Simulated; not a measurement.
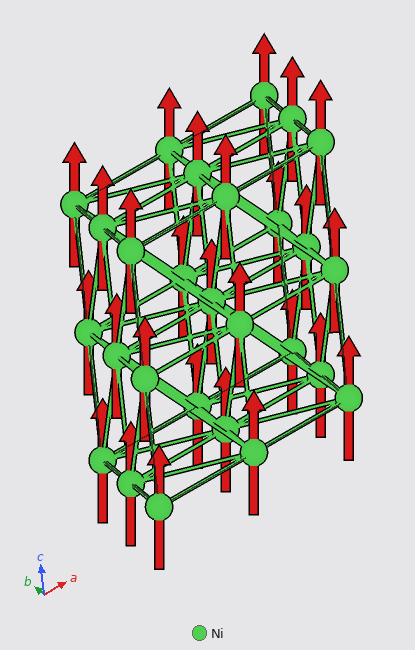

An orthographic ball-and-stick view of the structure, slightly off an axis. The simulation cell is drawn as a box. Arrows are the site magnetic moments above 0.25 μB; longer means larger, and red and blue are up and down (without spin-orbit coupling the axis itself is arbitrary).

This is the state reached for Ni. Electronic-structure method: DFT PBEsol, scalar-relativistic, plane waves, PAW. Parameters: a basis cut at 420 eV, k-point mesh 16×16×16, Gaussian smearing of 0.15 eV, collinear spins.

How are the moments ordered?

Answer. Ferromagnetic (within this cell). Site moments: 8 Ni +0.7 μB. The net spin moment of the whole cell is 5.0 μB, including what lies between the atoms and on sites without an arrow.

Its origin is a structure as deposited in the Crystallography Open Database. Earlier steps of the study, as a rule a relaxation of our own, may have changed the cell and positions, so they can lie some per cent off the listed ones. It was run through an electronic-structure code as a DFT input.

Cost: a run of the PBEsol single point behind this (8 atoms in its input) took 2.4 min of wall time on one thread of Intel Xeon Platinum 8488C (Sapphire Rapids), with a peak memory of 1.7 GiB. The host was shared, so the time is rough. The program was a development build.
